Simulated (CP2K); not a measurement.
# SnSb (Stistaite) (R-3m) in CP2K: reference runs

Aim: a first look at SnSb (Stistaite) with PBE, on the cell as given and on a disturbed one.

All numbers are computed with CP2K 2026.2; they aren't measurements. Logs are shortened: lines on timing, memory, paths and dates and some standing lists are left out, and cuts for length are marked.

**1. Starting point**

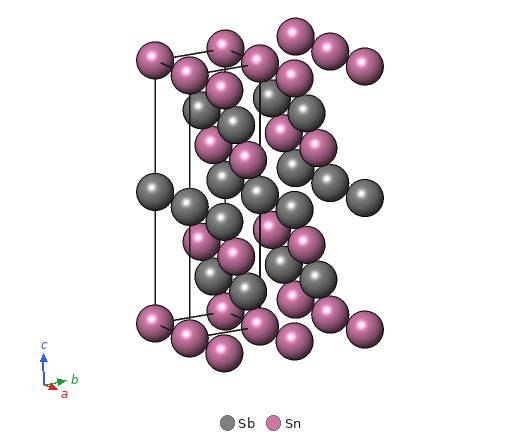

The structure, seen slightly off an axis (antimony grey, tin pink).

**2. Single point, PBE**

Contents of snsb_scf.inp:

```
&GLOBAL
  PROJECT snsb_scf
  RUN_TYPE ENERGY_FORCE
  PRINT_LEVEL LOW
&END GLOBAL
&FORCE_EVAL
  METHOD QS
  STRESS_TENSOR ANALYTICAL
  &DFT
    BASIS_SET_FILE_NAME BASIS_MOLOPT_UZH
    POTENTIAL_FILE_NAME POTENTIAL_UZH
    &MGRID
      CUTOFF 450
      REL_CUTOFF 60
      NGRIDS 5
    &END MGRID
    &QS
      METHOD GPW
      EPS_DEFAULT 1.0E-10
    &END QS
    &KPOINTS
      SCHEME MONKHORST-PACK 8 8 8
      GAMMA_CENTERED T
      SYMMETRY T
      SYMMETRY_BACKEND SPGLIB
    &END KPOINTS
    &SCF
      SCF_GUESS ATOMIC
      EPS_SCF 1.0E-6
      MAX_SCF 100
      ADDED_MOS 10
      CHOLESKY OFF
      EPS_EIGVAL 1.0E-7
      &DIAGONALIZATION ON
        ALGORITHM STANDARD
      &END DIAGONALIZATION
      &MIXING ON
        METHOD BROYDEN_MIXING
        ALPHA 0.4
        BETA 1.5
        NBUFFER 8
      &END MIXING
      &SMEAR ON
        METHOD FERMI_DIRAC
        ELECTRONIC_TEMPERATURE [K] 580.226
      &END SMEAR
    &END SCF
    &XC
      &XC_FUNCTIONAL
        &GGA_X_PBE
        &END GGA_X_PBE
        &GGA_C_PBE
        &END GGA_C_PBE
      &END XC_FUNCTIONAL
    &END XC
    &PRINT
      &KPOINTS ON
      &END KPOINTS
      &MULLIKEN ON
      &END MULLIKEN
      &MO ON
        ENERGIES T
        OCCUPATION_NUMBERS T
        &EACH
          QS_SCF 0
        &END EACH
        ADD_LAST NUMERIC
      &END MO
      &LOWDIN ON
      &END LOWDIN
      &HIRSHFELD ON
        SHAPE_FUNCTION DENSITY
      &END HIRSHFELD
      &E_DENSITY_CUBE ON
        STRIDE 1
      &END E_DENSITY_CUBE
      &V_HARTREE_CUBE ON
        STRIDE 1
      &END V_HARTREE_CUBE
      &ELF_CUBE ON
        STRIDE 1
      &END ELF_CUBE
    &END PRINT
  &END DFT
  &SUBSYS
    &CELL
      ABC 4.3536877278 4.3536877278 4.3536877278
      ALPHA_BETA_GAMMA 59.2891995940 59.2891995941 59.2891995945
      PERIODIC XYZ
    &END CELL
    &COORD
      SCALED
      Sb  0.5000000000 0.5000000000 0.5000000000
      Sn  0.0000000000 0.0000000000 0.0000000000
    &END COORD
    &KIND Sb
      BASIS_SET TZVP-MOLOPT-PBE-GTH-q5
      POTENTIAL GTH-PBE-q5
    &END KIND
    &KIND Sn
      BASIS_SET TZVP-MOLOPT-PBE-GTH-q4
      POTENTIAL GTH-PBE-q4
    &END KIND
    &PRINT
      &ATOMIC_COORDINATES ON
      &END ATOMIC_COORDINATES
      &CELL ON
      &END CELL
      &SYMMETRY ON
      &END SYMMETRY
    &END PRINT
  &END SUBSYS
  &PRINT
    &FORCES ON
    &END FORCES
    &STRESS_TENSOR ON
    &END STRESS_TENSOR
  &END PRINT
&END FORCE_EVAL
```

Potentials or basis: POTENTIAL_UZH Sb GTH-PBE-q5, Sn GTH-PBE-q4; TZVP-MOLOPT-PBE-GTH basis.

Command:

```bash
> OMP_NUM_THREADS=1 cp2k.psmp -i snsb_scf.inp -o snsb_scf.out
```

snsb_scf.out:

```text

 CP2K| version string:                                       CP2K version 2026.2
 CP2K| Input file name                                              snsb_scf.inp

 GLOBAL| Force Environment number                                              1
 GLOBAL| Basis set file name                                    BASIS_MOLOPT_UZH
 GLOBAL| Potential file name                                       POTENTIAL_UZH
 GLOBAL| MM Potential file name                                     MM_POTENTIAL
 GLOBAL| Coordinate file name                                      __STD_INPUT__
 GLOBAL| Method name                                                        CP2K
 GLOBAL| Project name                                                   snsb_scf
 GLOBAL| Run type                                                   ENERGY_FORCE
 GLOBAL| FFT library                                                       FFTW3
[... 8 lines left out ...]
 GLOBAL| CPU model name                                                  UNKNOWN

 CELL| Volume [angstrom^3]:                                            57.407656
 CELL| Vector a [angstrom]:       4.354     0.000     0.000   |a| =     4.353688
 CELL| Vector b [angstrom]:       2.223     3.743     0.000   |b| =     4.353688
 CELL| Vector c [angstrom]:       2.223     1.265     3.523   |c| =     4.353688
 CELL| Angle (b,c), alpha [degree]:                                    59.289200
 CELL| Angle (a,c), beta  [degree]:                                    59.289200
 CELL| Angle (a,b), gamma [degree]:                                    59.289200
 CELL| Numerically orthorhombic:                                              NO
 CELL| Periodicity                                                           XYZ

 CELL_REF| Volume [angstrom^3]:                                        57.407656
 CELL_REF| Vector a [angstrom     4.354     0.000     0.000   |a| =     4.353688
 CELL_REF| Vector b [angstrom     2.223     3.743     0.000   |b| =     4.353688
 CELL_REF| Vector c [angstrom     2.223     1.265     3.523   |c| =     4.353688
 CELL_REF| Angle (b,c), alpha [degree]:                                59.289200
 CELL_REF| Angle (a,c), beta  [degree]:                                59.289200
 CELL_REF| Angle (a,b), gamma [degree]:                                59.289200
 CELL_REF| Numerically orthorhombic:                                          NO
 CELL_REF| Periodicity                                                       XYZ
[... 9 lines left out ...]
 TOTAL NUMBERS AND MAXIMUM NUMBERS

  Total number of            - Atomic kinds:                                   2
                             - Atoms:                                          2
                             - Shell sets:                                     2
                             - Shells:                                        14
                             - Primitive Cartesian functions:                  8
                             - Cartesian basis functions:                     36
                             - Spherical basis functions:                     34

  Maximum angular momentum of- Orbital basis functions:                        2
                             - Local part of the GTH pseudopotential:          0
                             - Non-local part of the GTH pseudopotential:      4

[... 254 lines left out ...]
 MO|      8               0.393743              10.714299               0.000000
 MO|      9               0.482426              13.127481               0.000000
 MO|     10               0.553296              15.055942               0.000000
 MO|     11               0.641763              17.463273               0.000000
 MO|     12               0.700354              19.057589               0.000000
 MO|     13               0.719681              19.583509               0.000000
[... 158 lines left out ...]
 MO|      4               0.075816               2.063048               2.000000
 MO|      5               0.210319               5.723083               0.000000
 MO|      6               0.250187               6.807932               0.000000
 MO|      7               0.396121              10.778998               0.000000
 MO|      8               0.434569              11.825217               0.000000
 MO|      9               0.470344              12.798716               0.000000
 MO|     10               0.477068              12.981686               0.000000
 MO|     11               0.631719              17.189951               0.000000
 MO|     12               0.661245              17.993395               0.000000
 MO|     13               0.761966              20.734160               0.000000
 MO|     14               0.798340              21.723933               0.000000
 MO|     15               0.807335              21.968690               0.000000
 MO| Sum:                                                               8.000000
 MO| E(Fermi):            0.181523 a.u.          4.939482 eV

 [... the levels of further k-points ...]

 The electron density is written in Cube    file format to the file:

 snsb_scf-ELECTRON_DENSITY-1_0.cube

 !-----------------------------------------------------------------------------!
                     Mulliken Population Analysis

 #  Atom  Element  Kind  Atomic population                           Net charge
       1     Sb       1          5.143955                             -0.143955
       2     Sn       2          3.856045                              0.143955
 # Total charge                              9.000000                  0.000000

 !-----------------------------------------------------------------------------!

 !-----------------------------------------------------------------------------!
                           Hirshfeld Charges

  #Atom  Element  Kind  Ref Charge     Population                    Net charge
      1       Sb     1       5.000          5.047                        -0.047
      2       Sn     2       4.000          3.953                         0.047

  Total Charge                                                           -0.000
 !-----------------------------------------------------------------------------!

 LOWDIN POPULATION ANALYSIS

 #  Atom  Element  Kind  Atomic population                           Net charge
       1     Sb       1          4.729574                              0.270426
       2     Sn       2          4.270426                             -0.270426
 # Total charge                              9.000000                  0.000000

               ----- ELF is computed on the real space grid -----

 ELF is written in Cube    file format to the file:

 snsb_scf-ELF_S1-1_0.cube

 ENERGY| Total FORCE_EVAL ( QS ) energy [hartree]             -9.021489690557507

 FORCES| Atomic forces [hartree/bohr]
 FORCES|   Atom     x               y               z               |f|
 FORCES|      1 -3.35628440E-15  1.09265360E-14 -3.11850471E-15   1.18481604E-14
 FORCES|      2 -6.71218957E-15 -6.66890529E-16  8.11568675E-16   6.79388516E-15
 FORCES| Sum    -1.00684740E-14  1.02596454E-14 -2.30693603E-15
 FORCES| Total atomic force                                       1.45587241E-14

 STRESS| Analytical stress tensor [bar]
 STRESS|                        x                   y                   z
 STRESS|      x        2.47642611884E+04  -3.16997309741E+03  -2.22960874800E+03
 STRESS|      y       -3.16997309741E+03   2.85302609057E+04  -1.26888854341E+03
 STRESS|      z       -2.22960874800E+03  -1.26888854341E+03   2.94418471639E+04
 STRESS| 1/3 Trace                                             2.75787897527E+04
 STRESS| Determinant                                           2.03060823911E+13

 STRESS| Eigenvectors and eigenvalues of the analytical stress tensor [bar]
 STRESS|                        1                   2                   3
 STRESS| Eigenvalues   2.20677235039E+04   3.03343206713E+04   3.03343250828E+04
 STRESS|      x           0.820855236360     -0.266444620933     -0.505177142116
 STRESS|      y           0.467156213097      0.822085729616      0.325484447749
 STRESS|      z           0.328575339162     -0.503172253942      0.799284636007
```

Wall time 23 s (1 thread of Arm Neoverse V1, shared host); peak memory 0.31 GiB.

Results:

- Free energy: -245.4872 eV
- Pressure: 2.8 GPa
- Band gap on the k mesh: none (metal or under the smearing width)
- Mulliken charges: Sb -0.14; Sn +0.14 e
- Hirshfeld charges: Sb -0.05; Sn +0.05 e

Levels at points of the mesh, in eV from the Fermi level:
```
           k point  band 2  band 3  band 4  band 5  band 6  band 7  band 8  band 9
(0.00, 0.00, 0.00)   -2.31   -0.81   -0.61   -0.61    4.85    4.85    4.93    6.12
(0.00, 0.00, 0.50)   -7.99   -0.21   -0.14    0.92    1.01    1.43    1.75   10.47
(0.00, 0.50, 0.50)   -5.47   -5.13   -2.90   -2.76    3.14    7.13    7.19    9.20
(0.50, 0.50, 0.50)   -8.06   -0.07   -0.07    1.09    1.09    1.58    1.92   10.39
```

The maps below are laid out on the conventional cell.

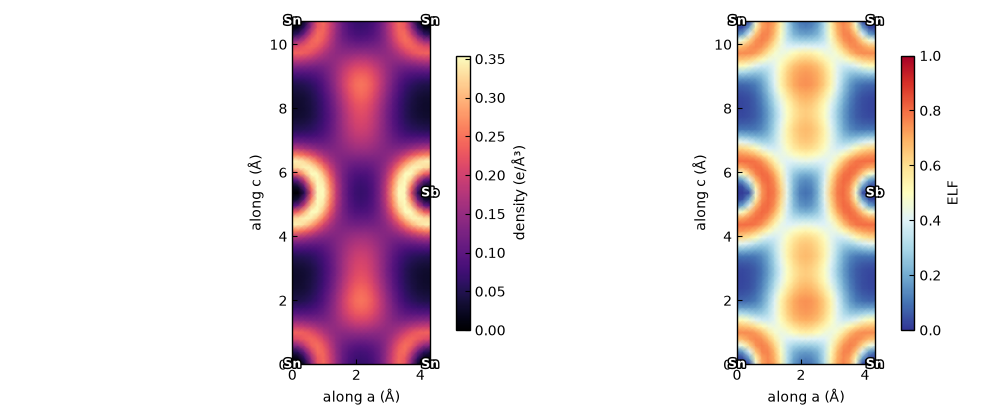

Density (left) and ELF (right) in the ac plane at y = 0.000 (fractional), which holds Sb and Sn. Only atoms in the plane are labelled.

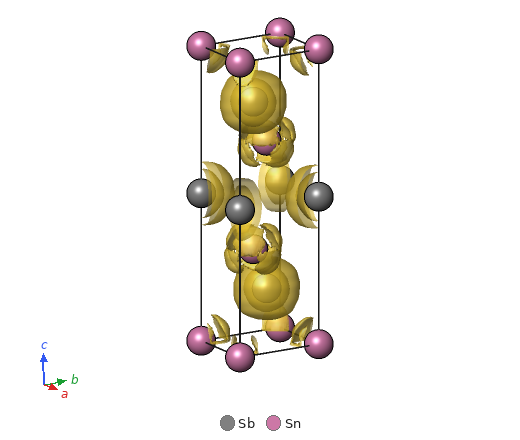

Surface of ELF = 0.76, just under the lower of the main maxima, in one cell; it is cut at the cell's faces.

ELF peaks at 0.82 in the shell around Sb, 1.1 Å from Sb.

Caveat: Mulliken charges move with the basis; the basis of atomic orbitals isn't converged, which shifts pressures, moduli and gaps. The run has no spin-orbit coupling, so splittings on Sb are missing.

**3. Single point, PBE (atoms moved at random, drawn with an rms of 0.05 Å)**

snsb_scf.inp: that of step 2 with these lines changed.

```diff
@@ -44,3 +44,3 @@
         METHOD FERMI_DIRAC
-        ELECTRONIC_TEMPERATURE [K] 580.226
+        ELECTRONIC_TEMPERATURE 580.23
       &END SMEAR
@@ -48,7 +48,3 @@
     &XC
-      &XC_FUNCTIONAL
-        &GGA_X_PBE
-        &END GGA_X_PBE
-        &GGA_C_PBE
-        &END GGA_C_PBE
+      &XC_FUNCTIONAL PBE
       &END XC_FUNCTIONAL
@@ -73,11 +69,2 @@
       &END HIRSHFELD
-      &E_DENSITY_CUBE ON
-        STRIDE 1
-      &END E_DENSITY_CUBE
-      &V_HARTREE_CUBE ON
-        STRIDE 1
-      &END V_HARTREE_CUBE
-      &ELF_CUBE ON
-        STRIDE 1
-      &END ELF_CUBE
     &END PRINT
@@ -91,5 +78,4 @@
     &COORD
-      SCALED
-      Sb  0.5000000000 0.5000000000 0.5000000000
-      Sn  0.0000000000 0.0000000000 0.0000000000
+      Sb  4.4345767168 2.5221723930 1.7783508690
+      Sn  0.0283512827 -0.0175670206 0.0262267660
     &END COORD
@@ -108,4 +94,2 @@
       &END CELL
-      &SYMMETRY ON
-      &END SYMMETRY
     &END PRINT
```

Potentials or basis: POTENTIAL_UZH Sb GTH-PBE-q5, Sn GTH-PBE-q4; TZVP-MOLOPT-PBE-GTH basis.

Command:

```bash
> OMP_NUM_THREADS=1 cp2k.psmp -i snsb_scf.inp -o snsb_scf.out
```

snsb_scf.out:

```text

 CP2K| version string:                                       CP2K version 2026.2
 CP2K| Input file name                                              snsb_scf.inp

 GLOBAL| Force Environment number                                              1
 GLOBAL| Basis set file name                                    BASIS_MOLOPT_UZH
 GLOBAL| Potential file name                                       POTENTIAL_UZH
 GLOBAL| MM Potential file name                                     MM_POTENTIAL
 GLOBAL| Coordinate file name                                      __STD_INPUT__
 GLOBAL| Method name                                                        CP2K
 GLOBAL| Project name                                                   snsb_scf
 GLOBAL| Run type                                                   ENERGY_FORCE
 GLOBAL| FFT library                                                       FFTW3
[... 8 lines left out ...]
 GLOBAL| CPU model name                                                  UNKNOWN

 CELL| Volume [angstrom^3]:                                            57.407656
 CELL| Vector a [angstrom]:       4.354     0.000     0.000   |a| =     4.353688
 CELL| Vector b [angstrom]:       2.223     3.743     0.000   |b| =     4.353688
 CELL| Vector c [angstrom]:       2.223     1.265     3.523   |c| =     4.353688
 CELL| Angle (b,c), alpha [degree]:                                    59.289200
 CELL| Angle (a,c), beta  [degree]:                                    59.289200
 CELL| Angle (a,b), gamma [degree]:                                    59.289200
 CELL| Numerically orthorhombic:                                              NO
 CELL| Periodicity                                                           XYZ

 CELL_REF| Volume [angstrom^3]:                                        57.407656
 CELL_REF| Vector a [angstrom     4.354     0.000     0.000   |a| =     4.353688
[... 466 lines left out ...]
 !-----------------------------------------------------------------------------!

 !-----------------------------------------------------------------------------!
                           Hirshfeld Charges

  #Atom  Element  Kind  Ref Charge     Population                    Net charge
      1       Sb     1       5.000          5.047                        -0.047
      2       Sn     2       4.000          3.953                         0.047

  Total Charge                                                           -0.000
 !-----------------------------------------------------------------------------!

 LOWDIN POPULATION ANALYSIS

 #  Atom  Element  Kind  Atomic population                           Net charge
       1     Sb       1          4.729578                              0.270422
       2     Sn       2          4.270422                             -0.270422
 # Total charge                              9.000000                 -0.000000

 ENERGY| Total FORCE_EVAL ( QS ) energy [hartree]             -9.021437481875566

 FORCES| Atomic forces [hartree/bohr]
 FORCES|   Atom     x               y               z               |f|
 FORCES|      1 -2.25634951E-04 -1.45095701E-03  3.87326992E-04   1.51862094E-03
 FORCES|      2  2.25706427E-04  1.45106769E-03 -3.88763095E-04   1.51910420E-03
 FORCES| Sum     7.14765347E-08  1.10678315E-07 -1.43610367E-06
 FORCES| Total atomic force                                       1.44213464E-06

 STRESS| Analytical stress tensor [bar]
 STRESS|                        x                   y                   z
 STRESS|      x        2.49615267715E+04  -3.06434248116E+03  -2.33436442179E+03
 STRESS|      y       -3.06434248116E+03   2.87784030987E+04  -1.18655265511E+03
 STRESS|      z       -2.33436442179E+03  -1.18655265511E+03   2.96548302584E+04
 STRESS| 1/3 Trace                                             2.77982533762E+04
 STRESS| Determinant                                           2.08152281193E+13

 STRESS| Eigenvectors and eigenvalues of the analytical stress tensor [bar]
 STRESS|                        1                   2                   3
 STRESS| Eigenvalues   2.23254692578E+04   3.04291499015E+04   3.06401409694E+04
 STRESS|      x           0.825250377521     -0.275422459807     -0.493056064799
 STRESS|      y           0.453728236835      0.843172941630      0.288426901659
 STRESS|      z           0.336292285816     -0.461737868423      0.820795735470
```

It took 25 s on 1 thread of Arm Neoverse V1, shared host; peak memory 0.32 GiB.

What came out:

* Free energy: -245.4858 eV
* Pressure: 2.8 GPa
* Largest force: 0.078 eV/Å
* Band gap on the k mesh: none (metal or under the smearing width)
* Mulliken charges: Sb -0.14; Sn +0.14 e
* Hirshfeld charges: Sb -0.05; Sn +0.05 e

Forces in eV/Å, atoms in the order of the input:
```
Sb  -0.012 -0.075  0.020
Sn   0.012  0.075 -0.020
```

Levels at points of the mesh, in eV from the Fermi level:
| k point | band 2 | band 3 | band 4 | band 5 | band 6 | band 7 | band 8 | band 9 |
| --- | --- | --- | --- | --- | --- | --- | --- | --- |
| (0.00, 0.00, 0.00) | -2.31 | -0.80 | -0.61 | -0.60 | 4.83 | 4.85 | 4.92 | 6.14 |
| (0.00, 0.00, 0.50) | -7.99 | -0.22 | -0.14 | 0.94 | 1.02 | 1.44 | 1.76 | 10.47 |
| (0.00, 0.50, 0.00) | -7.98 | -0.21 | -0.14 | 0.92 | 1.02 | 1.42 | 1.77 | 10.47 |
| (0.00, 0.50, 0.50) | -5.49 | -5.10 | -2.90 | -2.76 | 3.13 | 7.14 | 7.20 | 9.21 |
| (0.50, 0.00, 0.00) | -7.99 | -0.22 | -0.14 | 0.94 | 1.02 | 1.44 | 1.76 | 10.47 |
| (0.50, 0.00, 0.50) | -5.47 | -5.11 | -2.89 | -2.76 | 3.13 | 7.13 | 7.20 | 9.21 |
| (0.50, 0.50, 0.00) | -5.49 | -5.10 | -2.90 | -2.76 | 3.13 | 7.14 | 7.20 | 9.21 |
| (0.50, 0.50, 0.50) | -8.06 | -0.08 | -0.07 | 1.09 | 1.10 | 1.58 | 1.93 | 10.38 |

Caveat: Mulliken charges move with the basis; the basis of atomic orbitals isn't converged, which shifts pressures, moduli and gaps. The run has no spin-orbit coupling, so splittings on Sb are missing.
